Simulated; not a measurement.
Single-point calculation of Zr15CuO32 (part 1 of 2)

- system: Zr15CuO32 (defect cell, 48 atoms in the cell)
- method: DFT PBE, scalar-relativistic, plane waves, PAW, spin-polarised

The structure derives from an entry of the Crystallography Open Database.

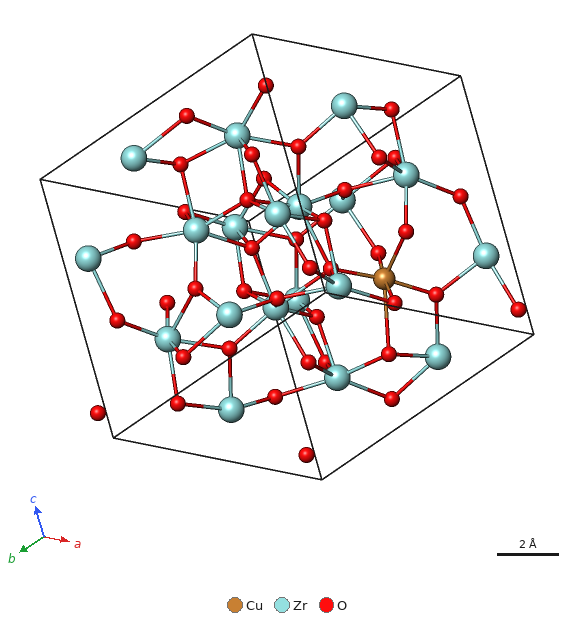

Fig. 1: The structure (ball-and-stick view of the cell of the calculation, seen at an oblique angle). An atom can appear more than once, as a periodic image.

Key numbers

- outcome: converged
- electrons treated: 391
- free energy: −87613.3129 eV
- Fermi energy: 11.130 eV
- gap on the k-point mesh: 0.34 eV
- net moment of the cell: 1.00 μB
- integrated absolute moment: 1.16 μB
- largest force (length of the vector): 0.058 eV/Å
- hardware: 4 threads of Intel Xeon (Sapphire Rapids), 32 GiB of memory available, shared host
- wall time: 100 s (CPU time 6.4 min)
- peak memory: 3.6 GiB

Notes on the run: no lower state was ruled out. Semilocal DFT without U tends to delocalise the d electrons of such compounds and to underestimate the gap.

The input
```yaml
crystal:
  lattice:
    - [-5.26, 5.068, 5.077]
    - [5.26, -5.068, 5.077]
    - [5.26, 5.068, -5.077]
  atoms:
    - { symbol: Cu, position: [0.7330011097, 0.3212105674, 0.3529136955], spin: 0.33 }
    - { symbol: Zr, position: [0.249305163, 0.8676525736, 0.3481907997] }
    - { symbol: Zr, position: [0.2421226475, 0.3604386415, 0.8491436101] }
    - { symbol: Zr, position: [0.7422525407, 0.8605944621, 0.8563961466] }
    - { symbol: Zr, position: [0.272066034, 0.1508516015, 0.1541687049] }
    - { symbol: Zr, position: [0.763993925, 0.6412850577, 0.1552705392] }
    - { symbol: Zr, position: [0.763153484, 0.1416456752, 0.65802643] }
    - { symbol: Zr, position: [0.2524665778, 0.6367909531, 0.6397651066] }
    - { symbol: Zr, position: [0.0139242723, 0.1114890875, 0.3690733387] }
    - { symbol: Zr, position: [0.5167073732, 0.6135658362, 0.3715054372] }
    - { symbol: Zr, position: [0.5123404326, 0.1145832246, 0.8698943476] }
    - { symbol: Zr, position: [0.0018815083, 0.6073612085, 0.8612758018] }
    - { symbol: Zr, position: [0.9894321806, 0.3952286715, 0.1345682597] }
    - { symbol: Zr, position: [0.491261953, 0.8841522104, 0.1241626323] }
    - { symbol: Zr, position: [0.497329833, 0.3940001747, 0.634857658] }
    - { symbol: Zr, position: [0.9922500475, 0.8923622838, 0.6320815372] }
    - { symbol: O, position: [0.896156828, 0.260281908, 0.2836581645], spin: 0.01 }
    - { symbol: O, position: [0.4113758528, 0.7607902058, 0.2777093181], spin: 0.08 }
    - { symbol: O, position: [0.4024793329, 0.2559826169, 0.7736178196], spin: 0.01 }
    - { symbol: O, position: [0.9050283172, 0.7591535464, 0.7790378604] }
    - { symbol: O, position: [0.2351155201, 0.3797130952, 0.228577428], spin: 0.01 }
    - { symbol: O, position: [0.7341390942, 0.8848889752, 0.2133768627] }
    - { symbol: O, position: [0.729824802, 0.3753008827, 0.7261600896] }
    - { symbol: O, position: [0.2272578405, 0.8758452457, 0.7267809493] }
    - { symbol: O, position: [0.9852028139, 0.021619612, 0.105766228], spin: -0.01 }
    - { symbol: O, position: [0.477642965, 0.5154121632, 0.0974907964], spin: 0.01 }
    - { symbol: O, position: [0.4785099927, 0.0077137491, 0.6044060004], spin: 0.01 }
    - { symbol: O, position: [0.9587787637, 0.4916382365, 0.5841893187], spin: 0.02 }
    - { symbol: O, position: [0.6335196034, 0.1047120969, 0.3971488684], spin: 0.29 }
    - { symbol: O, position: [0.1603443519, 0.6333228551, 0.3970678856] }
    - { symbol: O, position: [0.1669495107, 0.1331578005, 0.9026967731] }
    - { symbol: O, position: [0.6598065198, 0.6280581757, 0.9003413789] }
    - { symbol: O, position: [0.7283709121, 0.3835577394, 0.0954702892], spin: 0.06 }
    - { symbol: O, position: [0.2314371728, 0.8866041007, 0.1065264133] }
    - { symbol: O, position: [0.2293949734, 0.3823686153, 0.6104977333] }
    - { symbol: O, position: [0.7310450221, 0.886929037, 0.6228138311] }
    - { symbol: O, position: [0.5426375865, 0.3731482188, 0.3897195851], spin: 0.04 }
    - { symbol: O, position: [0.0293837894, 0.8758181576, 0.389135599] }
    - { symbol: O, position: [0.0223626522, 0.3670378463, 0.8933726761], spin: 0.01 }
    - { symbol: O, position: [0.5131420895, 0.8619235168, 0.8794344125] }
    - { symbol: O, position: [0.2778125893, 0.1390229295, 0.4017030808] }
    - { symbol: O, position: [0.7691811339, 0.6585586279, 0.4006994311], spin: 0.01 }
    - { symbol: O, position: [0.7706364398, 0.1322443634, 0.9072771074] }
    - { symbol: O, position: [0.2569684751, 0.6284054236, 0.890654016] }
    - { symbol: O, position: [0.5023728358, 0.1282257682, 0.113151432], spin: 0.03 }
    - { symbol: O, position: [0.988109374, 0.6239223008, 0.0992829835] }
    - { symbol: O, position: [0.9766613741, 0.1168907444, 0.5960763062] }
    - { symbol: O, position: [0.4808721946, 0.6140643453, 0.5959073451] }
magnetization:
  spin_polarized: true
basis:
  ecutwfc: 420
  fft_grid_basis: typed
kpoints:
  mp_grid: { grid: [2, 2, 2] }
hamiltonian:
  xc: pbe
  pseudopotentials: { kind: paw }
scf:
  occupations: { method: gaussian, width: 0.05 }
  n_extra_bands: 18
output:
  forces: true
  stress: false
  eigenvalues: true
  bader: false
  write_density: false
  volumetric_format: npy
  populations: true
  band_densities:
    - { e_range: [-0.77, -0.16] }
    - { e_range: [0.16, 0.77] }
    - { e_range: [0.14, 0.45] }
  dos:
    e_range: [-30, 8]
    de: 0.02
    method: { smearing: { sigma: 0.03, scheme: gaussian } }
    projected: { site_lists: { Cu: [Cu], O: [O], Zr: [Zr] } }
checkpoint:
  read: start.run
  write: ck
  compress: false
  write_wavefunctions: false
  write_every: 100000
```

Run as:
```bash
dft run input.yaml --threads 4 --pin off --max-ram 10240MiB --backend cpu --events-out ev --progress --plain --runs-dir out
```

Output
```
Warning: the band count 214 (scf.n_extra_bands) hosts the net moment |M| = 0.9100 μB (N_el = 391) but caps the reachable moment at 2·n_bands − N_el = 37.0000 μB, below the 244 bands that the automatic rule leaves for it — a moment growing past the seed, or the majority channel's smearing tail, pins there with fewer empty majority states than that count leaves; raise or omit scf.n_extra_bands unless the cap is intended
Warning: checkpoint.read: spin seed differs: saved d8c455673e7c…, current 5f9a02fe4ccf…; the loaded state replaces the seed-built initial guess (but the starting_ns of a DFT+U solve that opens without the state's occupation matrices), so the run may converge into the producing seed's basin, or, where the symmetry group that follows from this deck's starting moments and starting_ns does not hold the saved magnetisation, lose that magnetisation at its first build. Where atoms have moved since the state was saved, this difference can also decide whether moments are moved with them. A self-consistent run of this deck without the state starts from its starting moments and, under a DFT+U term, its starting_ns
scf.n_extra_bands = 18 over 196 filled bands (N_el = 391.0): the run solves 214 bands
Engine: dft, x86_64-unknown-linux-gnu
Pseudopotentials: kind: paw
Pseudopotential: Cu, paw, valence charge 19, recommended cutoff 420 eV (normal), Cu.paw
Pseudopotential: Zr, paw, valence charge 12, recommended cutoff 420 eV (normal), Zr.paw
Pseudopotential: O, paw, valence charge 6, recommended cutoff 420 eV (normal), O.paw
Functional definition: PBE
  parameter kappa = 0.804
  parameter beta = 0.06672455060314922
  exchange = pbe_x(kappa = kappa, mu = beta*pi^2/3)
  correlation = pbe_c(beta = beta)
Crystal: 48 atoms, lattice volume = 541.364 Å³
Basis set: ecut = 420 eV, 10541 PW (Γ), exchange–correlation on 120×120×120 points (8 copies of the dense FFT grid, shifted against one another)
Bands: 214, of which v1, the nominal top of the filled ones, is band 196 counted from 1 (195 counted from 0)
Symmetry: 1 space group operations
Space group: P1 (ITA 1), of the structure as read, at distance tolerance 8.2e-5 Å
Magnetic group: BNS 1.1 (UNI 1), of the structure as read, at distance tolerance 8.2e-5 Å
k-points: 8
Non-local potential: Cu, projectors of the file, l = 0: 3, l = 1: 2, l = 2: 3, l = 3: 1
Non-local potential: Zr, projectors of the file, l = 0: 3, l = 1: 2, l = 2: 2, l = 3: 2
Non-local potential: O, projectors of the file, l = 0: 2, l = 1: 2, l = 2: 1
PAW form: soft (Blöchl's): semilocal exchange-correlation on the pseudo side does not see the compensation charge
PAW one-centre angular grid: Cu, 590 points (default); XC on 64 Gauss nodes
PAW one-centre angular grid: Zr, 590 points (default); XC on 64 Gauss nodes
PAW one-centre angular grid: O, 110 points (default); XC on 64 Gauss nodes
Initial density: read from a saved state, or passed on in memory by an earlier SCF of this step, an earlier step, the calling program or the single point that the run made first
Stability of the state it starts from, as read at its close in the collinear treatment: not read negative (Ritz values of 1 − χ₀K, real part plus size of imaginary part, from 0.88 to 0.98, by its mixing steps under no symmetry); its run was given moments
Starting moments: Σ|m| = 0.93 μB on 15 of 48 sites; this step starts from the density that it was given
Initial wavefunctions: pseudopotential atomic-orbital guess
Functional: x = pbe(κ = 0.804, μ = 0.2195149727645171), c = pbe(β = 0.06672455060314922)
iter 1 solved again at ethr=3.70e-8 eV; its pass at ethr=3.10e-3 eV (dr2=1.45e-4 eV) is discarded
SCF iter   1: F=—  HF=-87613.313632 eV  |F-HF|=—  |Δ(HF+E_count)|=         —  Δρ=1.02e-6 (↑6.78e-7 ↓1.02e-6)  dr2=1.20e-8  dr2_m=3.20e-10  M=1.000 μB ∫|m|=1.152 μB  β_m=0.30  ethr=3.70e-8  ⟨swp⟩=4.0  Hψ=22555  notcnv=0
eigensolver tolerance schedule: the retry pair's looser diagonalisation over-reported the residual by 12113.55 of it (diagonalisation noise at 0.17 of the residual, at the tolerance the schedule requests for it); recorded, not acted on — ethr = c·dr2/N_el stays at c = 1.0e-1
preconditioner: auto → Resta (q_TF=auto, 2.584 Å⁻¹)  ε∞=4.9  [insulator: Δε(μ)=0.335 eV  Ē_g=15.121 eV  σ=0.050 eV  W_gap=1.00  n_scr=156 (ndim 8)  ℏωp=30.0 eV  f_vac=0.003  D(μ)=0.00/eV (n_scr^D=0)  ε∞_Penn≈4.9]
spin=Collinear: Resta preconditioning applied to the charge; magnetization (m = ρ↑ − ρ↓) channel mixes plain (no charge-response kernel on spin).
SCF iter   2: F=—  HF=-87613.312880 eV  |F-HF|=—  |Δ(HF+E_count)|=   7.52e-4  Δρ=7.87e-7 (↑5.13e-7 ↓7.87e-7)  dr2=7.16e-9  dr2_m=1.40e-10  M=1.000 μB ∫|m|=1.152 μB  β_m=0.24  ethr=3.06e-12  ⟨swp⟩=7.6  Hψ=14426  notcnv=0
SCF iter   3: F=-87613.312880 eV  HF=-87613.312880 eV  |F-HF|=4.37e-10  |Δ(HF+E_count)|=  8.73e-10  Δρ=2.87e-7 (↑1.88e-7 ↓2.87e-7)  dr2=9.46e-10  dr2_m=4.03e-11  M=1.000 μB ∫|m|=1.152 μB  ethr=1.83e-12  ⟨swp⟩=1.0  Hψ=9889  notcnv=0
SCF 1 converged in 3 iterations: F = -87613.312880 eV  dr2 = 9.46e-10
  greatest PAW one-centre occupation: 1.000 electrons in one spin orbital (limit 2), on the Cu atom at site 0 (counted from 0), in its partial waves of l = 0
NSCF: frozen V_eff on 8 k-points
SCF converged after 3 iterations
Magnetization: 1.0000 μB (196.0000 up, 195.0000 down)
Absolute magnetization: 1.1561 μB (∫|ρ↑−ρ↓|, with the PAW one-centre terms)
Spin contamination: 0.0097 ħ² per cell (⟨S²⟩ above its minimum at these occupations)
Per-site moments (μB) at R_I (Å): [(0.3316265858286464, 0.7899735885611324), (-0.0008011963314663855, 0.841862608657355), (-3.361995504158163e-5, 0.8330246948132263), (2.5902861322590532e-5, 0.8464708014849398), (-0.00017977267491164407, 0.837400671232957), (0.00023287581120499763, 0.8535175848313742), (0.00119072449138673, 0.8476672129813972), (0.00035062667143345526, 0.8285342397090012), (0.0004589426585460708, 0.8691264350180385), (-0.00014551322422069968, 0.8426792670915414), (-0.0004138291341542401, 0.8441556338054905), (-0.0005051129330917249, 0.8314969627564829), (-2.759495296018205e-5, 0.8742607157113388), (-0.0027494791740171687, 0.8333715537145844), (-3.634582426507728e-5, 0.8359614816305319), (-9.248854579417843e-5, 0.8407624527559836), (0.01449813024582625, 0.799275059133925), (0.08418095605546003, 0.8506952363195585), (0.006509214976252375, 0.8441556338054905), (0.002339300328906608, 0.8314969627564829), (0.006439477252514652, 0.8742607157113388), (0.0012156479751796133, 0.8333715537145844), (0.0018791766220100225, 0.8359614816305319), (0.0033948774372363614, 0.8407624527559836), (-0.005139892819634458, 0.8464708014849398), (0.00828634426498244, 0.8330246948132263), (0.009519138167330377, 0.841862608657355), (0.02400493736677701, 0.7899735885611324), (0.28990710709241096, 0.8412343659596637), (0.0016462378875035457, 0.8285342397090012), (0.0015317672548775605, 0.837400671232957), (0.001087773109221586, 0.8557953286939002), (0.0642179453124433, 0.8535175848313742), (0.0015991806415714778, 0.8786173476784117), (0.0006558515181451556, 0.8766332925693778), (0.00047093411580531624, 0.8626007565273064), (0.037376350019098024, 0.8282343902381002), (0.0036262824042164635, 0.8797038384032689), (0.008200079755822499, 0.8833092586914798), (0.0009787734102827757, 0.8754410681132399), (0.0014765245397698353, 0.875188129096174), (0.005725532442486053, 0.8426792670915414), (0.00038735220563841996, 0.8817877211971877), (0.00013382283876648443, 0.8760765766457709), (0.03325824440847948, 0.8227348753282792), (0.003014956559468107, 0.8775794071553494), (0.0006572483624431813, 0.8858716197841842), (0.0011378442338640324, 0.877795226236726)]
Free energy (F): -87613.312880 eV
Harris-Foulkes:  -87613.312880 eV  (|F-HF|=4.37e-10)
Internal energy: -87613.312880 eV  (E = F + TS)
E sigma→0 (E₀):  -87613.312880 eV
Entropy (-TS):   -0.000000 eV (-0.000 meV/atom)
Fermi energy:    11.130263 eV
--- Per-component energies (eV) ---
  E_band       = -1646.873714
  E_kinetic    = 10954.182049
  E_local      = -23979.187063  (includes V_loc(G=0)·N_el)
  E_nonlocal   = 3047.420833
  E_hartree    = 8560.010565
  E_xc         = -4911.445670
  E_vxc        = -6039.162383  (∫ρ·V_xc dr)
  E_paw        = -51000.123190  (= ΣΔE_a)
  E_vpaw       = -2750.227046  (= ΣTr[D̂ρ^β])
  E_aug_tail   = 0.079644  (compensation charges beyond the density's cutoff)
  E_ewald      = -30284.250049
  E_smearing   = -0.000000  (= −TS)
  E_closure    = 0.000000  (closes the sum)
  Σ components = -87613.312880   (vs F -87613.312880, Δ=0.00e0)
--- Forces (eV/Å), atoms counted from 1 ---
  atom   1  Cu    -0.00598495    -0.02501266     0.02160927
  atom   2  Zr    -0.00227727     0.02477246     0.02610359
  atom   3  Zr     0.01716289    -0.01312262    -0.03044651
  atom   4  Zr    -0.01993684     0.00105881    -0.00276930
  atom   5  Zr    -0.01374299     0.00145930    -0.00139367
  atom   6  Zr    -0.02017187    -0.00909720     0.01045038
  atom   7  Zr    -0.02420007    -0.03440520     0.00335559
  atom   8  Zr    -0.02214535     0.01428435     0.01532958
  atom   9  Zr     0.03519864     0.00437554    -0.00833751
  atom  10  Zr     0.02307444    -0.00060364     0.00544088
  atom  11  Zr    -0.02343265    -0.01234980     0.01938712
  atom  12  Zr     0.00357434     0.00336985    -0.02675020
  atom  13  Zr     0.00465735    -0.03415365     0.01332903
  atom  14  Zr     0.03930033     0.02649026    -0.01822290
  atom  15  Zr    -0.01224850     0.00536131     0.01626059
  atom  16  Zr     0.03914029    -0.00990769     0.00469961
  atom  17  O     -0.00498794     0.00390015    -0.00201468
  atom  18  O      0.01959392    -0.01246187    -0.00263688
  atom  19  O     -0.00686472    -0.01400618    -0.01250917
  atom  20  O     -0.00303456     0.00647918     0.00161306
  atom  21  O      0.00969904     0.00861747    -0.02123459
  atom  22  O      0.00935575    -0.00170402    -0.00646115
  atom  23  O     -0.00064019     0.01106173     0.01507893
  atom  24  O     -0.00392744     0.00820775    -0.00475728
  atom  25  O     -0.00395652    -0.00581564     0.03093589
  atom  26  O      0.00597912     0.00200620     0.00196485
  atom  27  O      0.00519884     0.00419359    -0.02398352
  atom  28  O      0.03026370     0.00485761    -0.00194018
  atom  29  O     -0.04041085     0.01556487    -0.03917850
  atom  30  O     -0.00830228     0.01191264    -0.00397804
  atom  31  O     -0.00361231     0.02076330     0.00097740
  atom  32  O      0.00679251     0.00231525     0.00539793
  atom  33  O     -0.01587500    -0.02392531     0.00716480
  atom  34  O      0.01274472     0.00354638     0.00331494
  atom  35  O     -0.00700642    -0.00360133     0.00674153
  atom  36  O     -0.01361014     0.00643703    -0.00508957
  atom  37  O     -0.00506900    -0.00911175     0.01214675
  atom  38  O      0.00324596     0.00851911     0.00477648
  atom  39  O      0.00631922     0.00873914     0.00136471
  atom  40  O     -0.00192945    -0.01302928     0.00047063
  atom  41  O     -0.00485613     0.00510353    -0.01125517
  atom  42  O      0.00035467    -0.00582644    -0.00116500
  atom  43  O      0.00444169    -0.00290004    -0.00609935
  atom  44  O     -0.00263565     0.00063962     0.00833180
  atom  45  O      0.00164778     0.00811032    -0.00969370
  atom  46  O      0.00210510     0.01485810     0.00210208
  atom  47  O     -0.01339598     0.01047115     0.00488705
  atom  48  O      0.00440867    -0.01644618    -0.00331285
  max |Σ_I F_I| component: 4.78e-6 eV/Å
--- Band table (eV; the first three rows and the last of 16) ---
```
